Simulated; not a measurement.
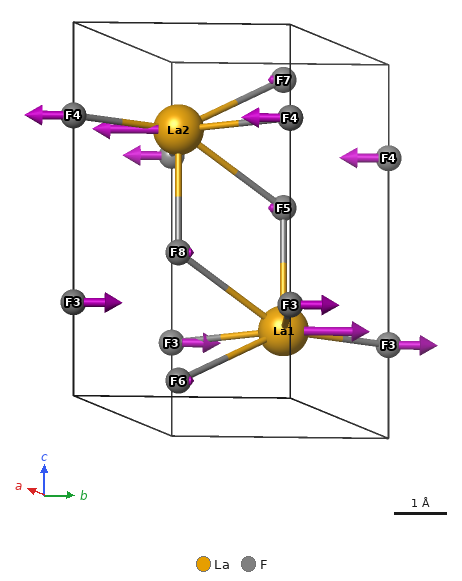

The lowest optical mode of a crystal of LaF₃, space group P6₃/mmc (No. 194), at the zone centre. The purple arrows give the relative displacements of the atoms. A ball-and-stick model of the cell of the calculation, seen from a free direction.

Level of theory: DFT PBE, scalar-relativistic, plane waves, PAW.

The input:
```yaml
crystal:
  lattice:
    - [4.1983098137, 0.0, 0.0]
    - [-2.0991549068, 3.6358429516, 0.0]
    - [0.0, 0.0, 7.3846186519]
  atoms:
    - { symbol: La, position: [0.3333333333, 0.6666666667, 0.25] }
    - { symbol: La, position: [0.6666666667, 0.3333333333, 0.75] }
    - { symbol: F, position: [0.0, 0.0, 0.25] }
    - { symbol: F, position: [0.0, 0.0, 0.75] }
    - { symbol: F, position: [0.3333333333, 0.6666666667, 0.5784540664] }
    - { symbol: F, position: [0.6666666667, 0.3333333333, 0.0784540664] }
    - { symbol: F, position: [0.3333333333, 0.6666666667, 0.9215459336] }
    - { symbol: F, position: [0.6666666667, 0.3333333333, 0.4215459336] }
basis:
  ecutwfc: 420
kpoints:
  mp_grid: { grid: [6, 6, 4] }
hamiltonian:
  xc: pbe
scf:
  occupations: { method: fixed }
output:
  eigenvalues: true
phonons:
  method: dfpt
  dielectric: true
  rigid_motions: translations
  eigenvectors: true
  qmesh: [2, 2, 1]
  temperatures: { t_max: 1000, t_step: 100 }
  qpath:
    path:
      - [[0.0, 0.0, 0.0], [0.5, 0.0, 0.0], [0.33333333, 0.33333333, 0.0], [0.0, 0.0, 0.0], [0.0, 0.0, 0.5], [0.5, 0.0, 0.5], [0.33333333, 0.33333333, 0.5], [0.0, 0.0, 0.5]]
      - [[0.5, 0.0, 0.5], [0.5, 0.0, 0.0]]
      - [[0.33333333, 0.33333333, 0.5], [0.33333333, 0.33333333, 0.0]]
    npoints: 8
```

Run as
```bash
dft run input.yaml --threads 1 --pin off --max-ram 2560MiB --backend cpu --events-out ev --progress --plain --runs-dir out
```

Frequencies are those without the non-analytic (LO–TO) term.

Is this crystal at a minimum with respect to the drawn distortion?

Yes: this softest mode has a real frequency, and so have all others here. That speaks for this wave vector alone: the rest of the zone isn't judged here. This is the E₂g mode (doubly degenerate; one member of the set is drawn) at 59 cm⁻¹, the lowest optical level, Raman-active by symmetry. All motion is along b; atoms of one kind move against one another, with no net shift of any sublattice; the kinetic energy is shared as La 95 %, F 5 %.

Time and hardware: a run of the PBE phonon calculation behind this took 4.6 min (wall time) on one thread of Intel Xeon 6975P-C (Granite Rapids), with a peak memory of 1.2 GiB. The host was shared, so the time is rough. The program was a development build.
